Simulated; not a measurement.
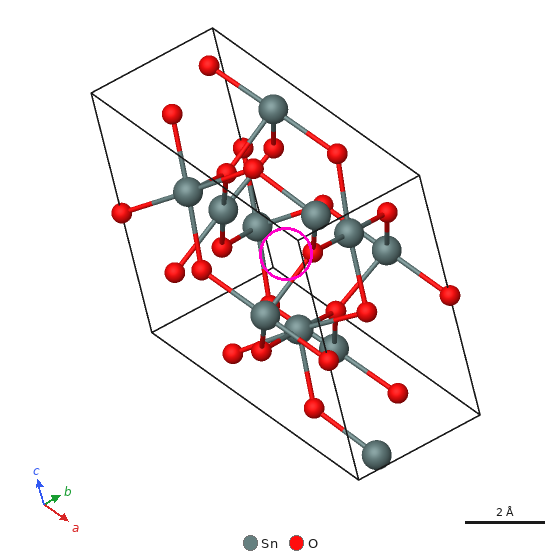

The image is a ball-and-stick drawing of a crystal, viewed slightly off an axis. The edges of the supercell are marked. The host is SnO2, in a cell of 24 sites, and the cell is neutral. A ring marks the defect's site.

Question: Describe the defect.

Answer: An oxygen vacancy. Around the empty site lie three Sn at about 2.0 Å.

Electronic-structure method: unnamed code, DFT PBEsol, scalar-relativistic, plane waves, PAW. Parameters: a kinetic-energy cutoff of 420 eV, a 3×3×3 k-point grid, Gaussian smearing of 0.02 eV, collinear spins.

Question: Does a spin moment come with the defect?

Answer: No net moment in this solution.

The atoms were relaxed in the host's cell with DFT PBEsol, scalar-relativistic, plane waves, PAW.

The PBEsol relaxation behind this (23 atoms in its input) took 3.1 min of wall time on 8 threads of Arm Neoverse V1, with a peak memory of 2 GiB. The machine was shared, and the program was a development build.
